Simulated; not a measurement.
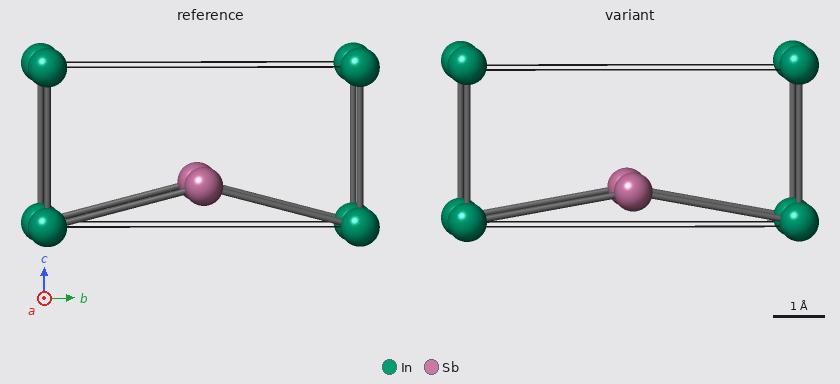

Left: a symmetric starting cell of InSb. Right: the same structure after one change, at the same scale. A ball-and-stick model of the cell of the calculation, seen from a free direction.

These are results of DFT PBE, scalar-relativistic, plane waves, PAW, not measurements. (plane-wave cutoff 420 eV; k-point mesh 14 × 8 × 14; occupations gaussian; smearing width 0.1 eV; no spin polarisation)

Question: What distinguishes the right structure from the left one?

Answer: The cell is strained by +6.2 % along b, −1.8 % along c, −3.7 % along a (volume +0.4 %) and atoms are displaced by 0.10 Å relative to the cell: In 0.10 Å along +c, Sb 0.10 Å along −c. No relaxation follows. The starting cell wasn't computed here and needn't be at equilibrium, so the pressure needn't be due to the change alone.

Question: And its effect?

Answer: Among the bonded contacts that change: In–Sb 3.176 → 3.318 Å, In–In 3.041 → 2.928 Å, Sb–Sb 3.041 → 2.928 Å, Sb–Sb 3.139 → 3.083 Å. The space group stays Pmm2 (No. 25). The pressure is 1.3 GPa (not all of it need come from the change, since the unchanged cell can be under pressure at this level too). The principal stresses (compression positive) are 5.6 GPa along a, 1.7 GPa along c, −3.4 GPa along b. The largest forces, 0.044 eV/Å, act on In and Sb.

The PBE single point behind this (2 atoms in its input) took 32 s of wall time on one thread (processor not recorded). The program was a development build.
